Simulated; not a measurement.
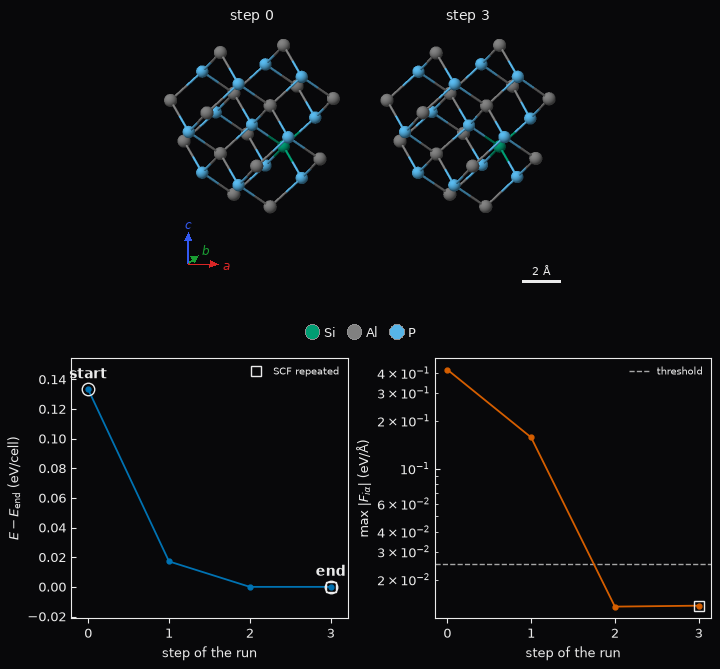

First and last geometry of a relaxation of a defect cell of composition Al$_{15}$SiP$_{16}$, with the history of the run. The picture is a ball-and-stick view of the atoms within 5.0 Å of the atom that moves most (axes of the conventional cell (2 times the calculation's cell)), seen slightly off an axis. Lengths and directions refer to the drawn axes.

Case: Si on a Al site (a), charge +0, atoms relaxed at the host's cell.

These are results of an electronic-structure code, DFT PBE, scalar-relativistic, plane waves, PAW, not measurements. (plane-wave cutoff 420 eV; k-point mesh 2 × 2 × 2; occupations gaussian; smearing width 0.01 eV; collinear spin; atoms relaxed in a fixed cell; force threshold 0.025 eV/Å; at most 45 steps)

> Did the run converge, and what did it change?

It converged. The energy falls by 0.133 eV per cell of the calculation in 2 accepted moves (3 points after the start). The largest force component goes from 0.42 to 0.014 eV/Å. 1 step only repeated the SCF at the same geometry. The largest moves, 0.075 Å, are those of P atoms. By element the largest moves are P 0.075 Å, Al 0.027 Å. Si stays in place. The cell stays as it was. Near-neighbour distances that change, for instance: P–Si 2.385 → 2.310 Å, Al–P 2.385 → 2.416 Å, Al–P 2.385 → 2.374 Å, Al–P 2.385 → 2.394 Å. The program noted that the starting moments weren't kept. Cost: 43 s on 4 threads of Arm Neoverse V1, with other jobs on the host, peak memory 1.7 GiB.
